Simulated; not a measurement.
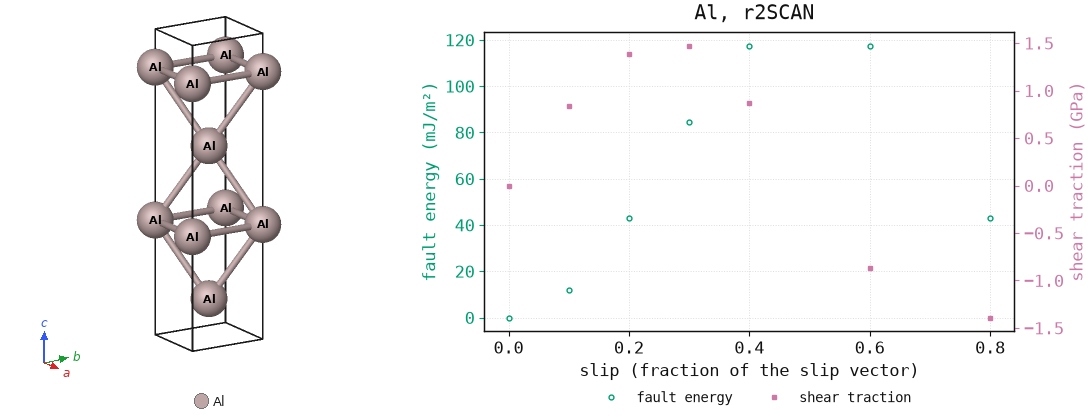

The plot gives the computed fault energy and shear traction against slip for Al, space group Im-3m (No. 229). The cell is drawn beside the plot.

Cell as given: a = 2.762 Å, b = 2.762 Å, c = 9.019 Å, α = 90.00°, β = 90.00°, γ = 109.47°; 4 atoms.

Calculation: rigid slide of a crystal across a plane by tilting cell vector c, one fault a cell, unrelaxed, by plane-wave density functional theory with PAW datasets, free energies less that of the undisturbed cell; scalar-relativistic. Level: r2SCAN, no spin polarisation.

```tsv
setting	value
wave cutoff	500 eV
k mesh	22×22×7
occupations	Gaussian
smearing width	0.15 eV
k shift	(0, 0, 0) (mesh steps)
start	relaxed
height of the cut	0 (fraction of cell vector c)
slip vector	(1, 0) (multiples of cell vectors a and b)
```

The points at slip 0.6 and 0.8 follow from computed ones by symmetry.

Tabulate the plotted points.

```
slip (fraction of the slip vector)  fault energy (mJ/m²)  shear traction (GPa)
                               0.0                   0.0                  0.00
                               0.1                  11.7                  0.84
                               0.2                  43.1                  1.39
                               0.3                  84.6                  1.47
                               0.4                 117.4                  0.87
                               0.6                 117.4                 -0.87
                               0.8                  43.1                 -1.39
```

Run times: 5 of the runs behind this (r2SCAN single point; inputs of 4 atoms) needed 33 s to 2 min of wall time each (median 84 s), on 2 threads of Arm Neoverse V2. Launch command: `dft run input.yaml --threads 2 --pin off --max-ram 5120MiB --backend cpu --events-out ev --progress --plain --runs-dir out`. The hosts were shared with other jobs. The program was a development build.
